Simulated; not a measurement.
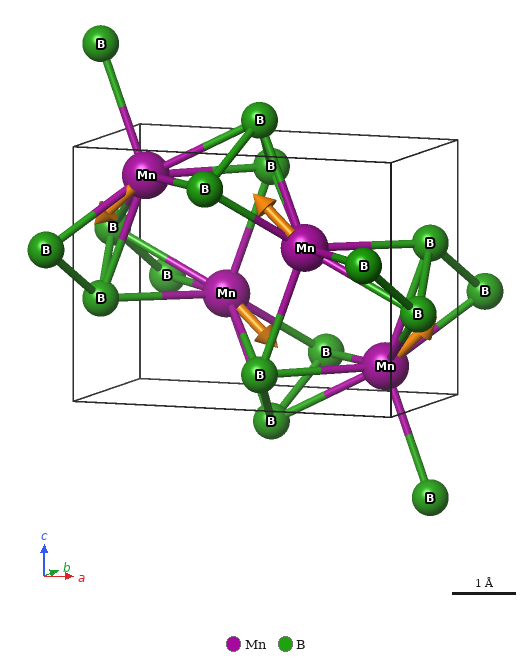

One vibrational mode of a crystal of MnB at the zone centre. The orange arrows are the displacements of the atoms (eigenvector over the root of the mass), of arbitrary overall length and sign. Style: ball-and-stick. Shown: the cell of the calculation, slightly off an axis.

Level of theory: DFT PBE, scalar-relativistic, plane waves, PAW. Settings: plane-wave cutoff 420 eV; k-point mesh 8 × 12 × 10; occupations gaussian; smearing width 0.2 eV; collinear spin.

The frequencies depend somewhat on the k-mesh and the smearing.

**What mode is this, and where does it lie in the spectrum?**

This is the A_g mode at 265 cm⁻¹, optical level 5 of 19, counted from below (close levels taken together), Raman-active by symmetry. The B atoms hardly move; atoms of one kind move against one another, with no net shift of their sublattice.

The PBE phonon run behind this took 30 min (wall time) on one thread of AMD EPYC 9R45 (Zen 5), with a peak memory of 2.2 GiB. The host was shared, and the program was a development build.
